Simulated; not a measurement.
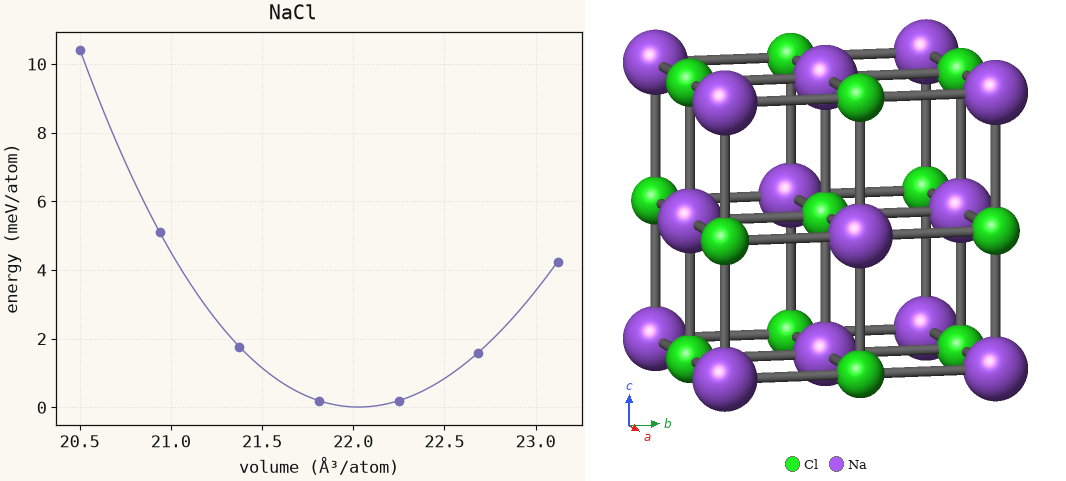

Plotted: energy against volume for NaCl, space group Fm-3m (No. 225). The conventional cell is drawn beside the plot.

Cell as given: a = 3.951 Å, b = 3.951 Å, c = 3.951 Å, α = 60.00°, β = 60.00°, γ = 60.00°; 2 atoms.

Calculation: all-electron LAPW DFT, no spin polarisation; energies at scaled volumes of the given cell, shape and fractions fixed, counted from the fit's minimum, third-order Birch-Murnaghan fit. Level: r2SCAN.

```
         setting                                   value
          k mesh                                   8×8×8
     occupations                             Fermi–Dirac
  smearing width                                 0.05 eV
      potentials  all electron LAPW, scalar relativistic
program settings               basis error eV/atom 0.001
```

This calculation gives: equilibrium volume 22.03 Å³/atom and bulk modulus 27.5 GPa.

Now Na is replaced by Ag on all its sites, which gives AgCl in the same structure. How do these quantities change?

The equilibrium volume falls from 22.03 to 21.32 Å³/atom (−3.2 %) and the bulk modulus rises from 27.5 to 50.5 GPa (+84 %).

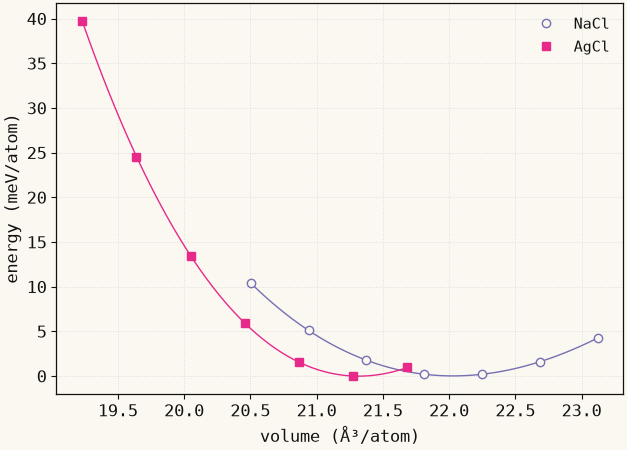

The two results together.

V0 and the bulk modulus come from third-order Birch–Murnaghan fits.

Timing: of two timed runs behind this (r2SCAN equation of state; inputs of 2 atoms), the shorter took 24 s of wall time and the longer 1.9 min, on one thread of AMD EPYC 7R43 (Zen 3) or Intel Xeon Platinum 8488C (Sapphire Rapids). The hosts were shared, so the times are rough. The program was a development build.
